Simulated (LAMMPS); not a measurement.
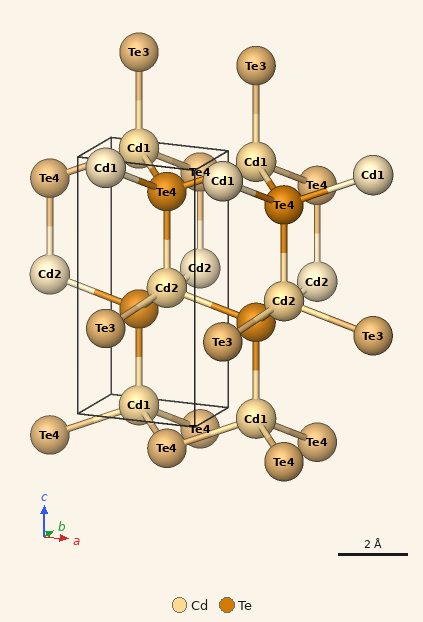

*The structure as given in the input (ball-and-stick view of the cell of the calculation, repeated 2 × 1 × 1, seen slightly off an axis; neighbours outside the cell are drawn fainter; atoms are numbered from 1 in the order of the input).*

**CdTe: geometry relaxation**

The run: geometry relaxation of CdTe (4 atoms in the cell). Method and program: classical potential CdTeSe.bop.table (style bop) (LAMMPS 22 Jul 2025 update 4).

The structure derives from a Materials Project entry. The geometry comes from this level: r2SCAN.

**Output**
```
using 1 OpenMP thread(s) per MPI task
Reading data file ...
  triclinic box = (0 0 0) to (4.6340865 4.0132366 7.5962969) with tilt (-2.3170432 0 -0)
WARNING: Triclinic box skew is large. LAMMPS will run inefficiently. (src/src/domain.cpp:221)
  1 by 1 by 1 MPI processor grid
  reading atoms ...
  4 atoms
  read_data CPU = 0.000 seconds
Neighbor list info ...
  max neighbors/atom: 2000, page size: 100000
  master list distance cutoff = 6.649414
  ghost atom cutoff = 15
  binsize = 3.324707, bins = 3 2 3
  1 neighbor lists, perpetual/occasional/extra = 1 0 0
  (1) pair bop, perpetual
      attributes: full, newton on, ghost
      pair build: full/bin/ghost
      stencil: full/ghost/bin/3d
      bin: standard
Setting up cg style minimization ...
  Unit style    : metal
  Current step  : 0
WARNING: Energy due to 6 extra global DOFs will be included in minimizer energies
 (src/src/min.cpp:222)
Per MPI rank memory allocation (min/avg/max) = 6.557 | 6.557 | 6.557 Mbytes
   Step         PotEng         Press           Pxx            Pyy            Pzz            Pyz            Pxz            Pxy           Volume          Fmax
         0  -8.57595497 -12179.04197773 -11618.09025347 -11618.08972591 -13300.94595382 0.00000000 0.00000000 -0.00080572 141.27354111 0.00426419
        10  -8.59410223 -2970.93718804 -2762.93122680 -2764.91498895 -3384.96534837 -0.00000002 -0.00000159 1100.41934436 137.47545296 0.02187926
        20  -8.59538734 2.72591659 -0.67162774 0.36283555 8.48654196 0.00000012 0.00000133 -3.18922170 136.35542351 0.00011133
        30  -8.59538734 -0.00877416 -0.00294467 -0.01256633 -0.01081147 0.00000005 0.00000055 0.00365720 136.35643236 0.00000144
        36  -8.59538734 -0.00278759 -0.00342272 -0.00414620 -0.00079385 -0.00000010 -0.00000096 0.00194006 136.35643015 0.00000027
Loop time of 0.0142939 on 1 procs for 36 steps with 4 atoms

95.3% CPU use with 1 MPI tasks x 1 OpenMP threads

Minimization stats:
  Stopping criterion = force tolerance
  Energy initial, next-to-last, final =
     -8.57595496625866  -8.59538734320135  -8.59538734320138
  Force two-norm initial, final = 1.8640096 7.5375857e-07
  Force max component initial, final = 1.1728244 3.566093e-07
  Final line search alpha, max atom move = 1 3.566093e-07
  Iterations, force evaluations = 36 57

MPI task timing breakdown:
Section |  min time  |  avg time  |  max time  |%varavg| %total
---------------------------------------------------------------
Pair    | 0.013201   | 0.013201   | 0.013201   |   0.0 | 92.35
Neigh   | 0          | 0          | 0          |   0.0 |  0.00
Comm    | 0.00025641 | 0.00025641 | 0.00025641 |   0.0 |  1.79
Output  | 8.6595e-05 | 8.6595e-05 | 8.6595e-05 |   0.0 |  0.61
Modify  | 0          | 0          | 0          |   0.0 |  0.00
Other   |            | 0.0007498  |            |       |  5.25

Nlocal:              4 ave           4 max           4 min
Histogram: 1 0 0 0 0 0 0 0 0 0
Nghost:           1535 ave        1535 max        1535 min
Histogram: 1 0 0 0 0 0 0 0 0 0
Neighs:              0 ave           0 max           0 min
Histogram: 1 0 0 0 0 0 0 0 0 0
FullNghs:          128 ave         128 max         128 min
Histogram: 1 0 0 0 0 0 0 0 0 0

Total # of neighbors = 128
Ave neighs/atom = 32
Neighbor list builds = 0
Dangerous builds = 0
Setting up cg style minimization ...
  Unit style    : metal
  Current step  : 36
WARNING: Energy due to 6 extra global DOFs will be included in minimizer energies
 (src/src/min.cpp:222)
Per MPI rank memory allocation (min/avg/max) = 7.82 | 7.82 | 7.82 Mbytes
   Step         PotEng         Press           Pxx            Pyy            Pzz            Pyz            Pxz            Pxy           Volume          Fmax
        36  -8.59538734 -0.00278759 -0.00342272 -0.00414620 -0.00079385 -0.00000010 -0.00000096 0.00194006 136.35643015 0.00000027
        37  -8.59538734 0.00543952 0.00505885 0.00536291 0.00589679 -0.00000005 -0.00000042 0.00283366 136.35642712 0.00000022
Loop time of 0.000850985 on 1 procs for 1 steps with 4 atoms

49.1% CPU use with 1 MPI tasks x 1 OpenMP threads

Minimization stats:
  Stopping criterion = force tolerance
  Energy initial, next-to-last, final =
     -8.59538734320137  -8.59538734320137  -8.59538734320138
  Force two-norm initial, final = 7.5018968e-07 9.7817738e-07
  Force max component initial, final = 3.5287055e-07 5.0185848e-07
  Final line search alpha, max atom move = 1 5.0185848e-07
  Iterations, force evaluations = 1 2

MPI task timing breakdown:
Section |  min time  |  avg time  |  max time  |%varavg| %total
---------------------------------------------------------------
Pair    | 0.00076637 | 0.00076637 | 0.00076637 |   0.0 | 90.06
Neigh   | 0          | 0          | 0          |   0.0 |  0.00
Comm    | 1.5317e-05 | 1.5317e-05 | 1.5317e-05 |   0.0 |  1.80
Output  | 0          | 0          | 0          |   0.0 |  0.00
Modify  | 0          | 0          | 0          |   0.0 |  0.00
Other   |            | 6.93e-05   |            |       |  8.14

Nlocal:              4 ave           4 max           4 min
Histogram: 1 0 0 0 0 0 0 0 0 0
Nghost:           1697 ave        1697 max        1697 min
Histogram: 1 0 0 0 0 0 0 0 0 0
Neighs:              0 ave           0 max           0 min
Histogram: 1 0 0 0 0 0 0 0 0 0
FullNghs:          128 ave         128 max         128 min
Histogram: 1 0 0 0 0 0 0 0 0 0

Total # of neighbors = 128
Ave neighs/atom = 32
Neighbor list builds = 0
Dangerous builds = 0
WARNING: No fixes with time integration, atoms won't move
Setting up Verlet run ...
  Unit style    : metal
  Current step  : 37
  Time step     : 0.001
Per MPI rank memory allocation (min/avg/max) = 5.445 | 5.445 | 5.445 Mbytes
   Step         PotEng         Press           Pxx            Pyy            Pzz            Pyz            Pxz            Pxy           Volume          Fmax
        37  -8.59538734 0.00543952 0.00505885 0.00536291 0.00589679 -0.00000005 -0.00000042 0.00283366 136.35642712 0.00000022
Loop time of 1.154e-06 on 1 procs for 0 steps with 4 atoms

86.7% CPU use with 1 MPI tasks x 1 OpenMP threads

MPI task timing breakdown:
Section |  min time  |  avg time  |  max time  |%varavg| %total
---------------------------------------------------------------
Pair    | 0          | 0          | 0          |   0.0 |  0.00
Neigh   | 0          | 0          | 0          |   0.0 |  0.00
Comm    | 0          | 0          | 0          |   0.0 |  0.00
Output  | 0          | 0          | 0          |   0.0 |  0.00
Modify  | 0          | 0          | 0          |   0.0 |  0.00
Other   |            | 1.154e-06  |            |       |100.00

Nlocal:              4 ave           4 max           4 min
Histogram: 1 0 0 0 0 0 0 0 0 0
Nghost:           1697 ave        1697 max        1697 min
Histogram: 1 0 0 0 0 0 0 0 0 0
Neighs:              0 ave           0 max           0 min
Histogram: 1 0 0 0 0 0 0 0 0 0
FullNghs:          128 ave         128 max         128 min
Histogram: 1 0 0 0 0 0 0 0 0 0

Total # of neighbors = 128
Ave neighs/atom = 32
Neighbor list builds = 0
Dangerous builds = 0
```

**Trajectory as extended XYZ (Å, eV, eV/Å), 6 frames, from step=0 to step=37**
```
4
Lattice="4.6341 0.0000 0.0000 -2.3170 4.0132 0.0000 0.0000 0.0000 7.5963" Properties=species:S:1:pos:R:3:forces:R:3 step=0 energy=-8.57595 pressure_GPa=-1.22
Cd    0.0000    2.6755    0.0020    0.0000   0.0000   0.0043
Cd    2.3170    1.3377    3.8002    0.0000   0.0000   0.0043
Te    0.0000    2.6755    2.8466    0.0000   0.0000  -0.0043
Te    2.3170    1.3377    6.6447    0.0000   0.0000  -0.0043
4
Lattice="4.5944 0.0000 0.0000 -2.3123 3.9789 0.0000 0.0000 0.0000 7.5203" Properties=species:S:1:pos:R:3:forces:R:3 step=10 energy=-8.59410 pressure_GPa=-0.30
Cd    0.0100    2.6698    0.0400    0.0218   0.0002  -0.0071
Cd    2.3118    1.3435    3.8001   -0.0218  -0.0002  -0.0071
Te    0.0100    2.6698    2.8561    0.0219   0.0002   0.0071
Te    2.3118    1.3435    6.6163   -0.0219  -0.0002   0.0071
4
Lattice="4.5855 0.0000 0.0000 -2.2927 3.9712 0.0000 0.0000 0.0000 7.4880" Properties=species:S:1:pos:R:3:forces:R:3 step=20 energy=-8.59539 pressure_GPa=0.00
Cd    0.0243    2.6685    0.0541   -0.0001   0.0000  -0.0001
Cd    2.3170    1.3448    3.7981    0.0001   0.0000  -0.0001
Te    0.0243    2.6685    2.8622   -0.0001   0.0000   0.0001
Te    2.3170    1.3448    6.6062    0.0001   0.0000   0.0001
4
Lattice="4.5855 0.0000 0.0000 -2.2928 3.9712 0.0000 0.0000 0.0000 7.4881" Properties=species:S:1:pos:R:3:forces:R:3 step=30 energy=-8.59539 pressure_GPa=-0.00
Cd    0.0243    2.6685    0.0541    0.0000   0.0000   0.0000
Cd    2.3170    1.3448    3.7981    0.0000   0.0000   0.0000
Te    0.0243    2.6685    2.8621    0.0000   0.0000   0.0000
Te    2.3170    1.3448    6.6062    0.0000   0.0000   0.0000
4
Lattice="4.5855 0.0000 0.0000 -2.2928 3.9712 0.0000 0.0000 0.0000 7.4881" Properties=species:S:1:pos:R:3:forces:R:3 step=36 energy=-8.59539 pressure_GPa=-0.00
Cd    0.0243    2.6685    0.0541    0.0000   0.0000   0.0000
Cd    2.3170    1.3448    3.7981    0.0000   0.0000   0.0000
Te    0.0243    2.6685    2.8621    0.0000   0.0000   0.0000
Te    2.3170    1.3448    6.6062    0.0000   0.0000   0.0000
4
Lattice="4.5855 0.0000 0.0000 -2.2928 3.9712 0.0000 0.0000 0.0000 7.4881" Properties=species:S:1:pos:R:3:forces:R:3 step=37 energy=-8.59539 pressure_GPa=0.00
Cd    0.0243    2.6685    7.5422    0.0000   0.0000   0.0000
Cd    2.3170    1.3448    3.7981    0.0000   0.0000   0.0000
Te    0.0243    2.6685    2.8621    0.0000   0.0000   0.0000
Te    2.3170    1.3448    6.6062    0.0000   0.0000   0.0000
```

The run was set up as follows.

**Input**
```
units metal
boundary p p p
atom_style atomic
read_data data.lmp
pair_style bop
pair_coeff * * CdTeSe.bop.table Cd Te
comm_modify cutoff 15.0
thermo_style custom step pe press pxx pyy pzz pyz pxz pxy vol fmax
thermo_modify format float %.8f
dump 1 all custom 10 dump.lmp id type x y z fx fy fz
dump_modify 1 sort id format float %.8f
thermo 10
fix 1 all box/relax tri 0.0 vmax 0.001
min_style cg
minimize 0.0 1.0e-6 400 4000
minimize 0.0 1.0e-6 400 4000
unfix 1
undump 1
write_dump all custom end.lmp id type x y z modify sort id format float %.8f
run 0
```

**File data.lmp**
```
crystal

4 atoms
2 atom types

0.0 4.63408649 xlo xhi
0.0 4.01323662 ylo yhi
0.0 7.59629688 zlo zhi
-2.31704324 0.00000000 -0.00000000 xy xz yz

Masses

1 112.4140
2 127.6000

Atoms

1 1 0.00000000 2.67549108 0.00201936
2 1 2.31704324 1.33774554 3.80016779
3 2 0.00000000 2.67549108 2.84659197
4 2 2.31704324 1.33774554 6.64474041
```

Command:
```bash
lmp -in in.lmp -log none -nocite
```

**Key numbers**

```tsv
quantity	value
outcome	converged
space group (tolerance 0.01 Å)	P6₃mc (186)
potential energy	−8.5954 eV
pressure	0.00 GPa
final volume	136.36 Å³
final cell	a = 4.586 Å, b = 4.586 Å, c = 7.488 Å, α = 90.00°, β = 90.00°, γ = 120.00°
hardware	1 thread of Arm Neoverse V2, 112 GiB of memory available, shared host
peak memory	0.035 GiB
```

The LAMMPS run behind this (4 atoms in its input) took 0.15 s of wall time on one thread of Arm Neoverse V2. The machine was shared, so the time is rough.
